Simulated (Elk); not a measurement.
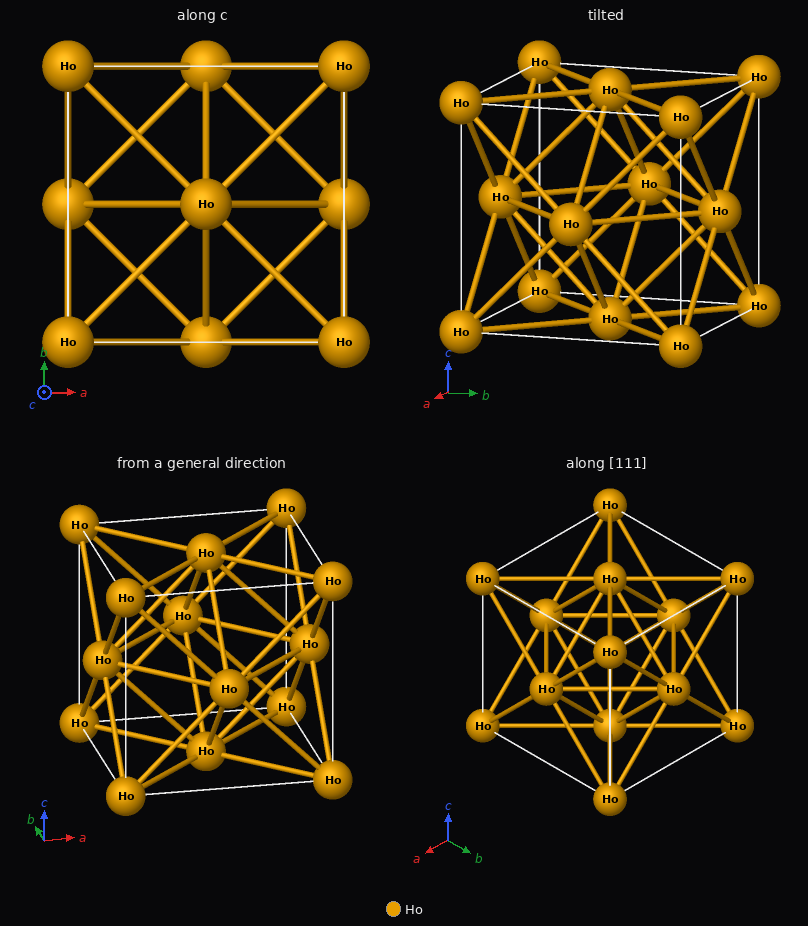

Shown here is a ball-and-stick view of the crystal, taken along the c axis, slightly off an axis, from a general direction and along [111]. Thin lines show the conventional unit cell, with boundary atoms drawn in all their periodic places.

Pairs joined by sticks: Ho–Ho up to 3.95 Å (cut-off distances).

### What is the number of atoms per cell?

4 (holmium), counting shared atoms by their share.

### Name the space group.

Fm-3m (No. 225), with Ho on 4a.

### What extended units do the bonds make?

The bonds build a three-dimensional framework.

The structure was taken from a structure listed in the Materials Project. Earlier steps of the study may have refined or changed the cell and positions. Elk was used for an electronic-structure calculation on it.

Time and hardware: the Elk run behind this took 62 s (wall time) on one thread (processor not recorded).
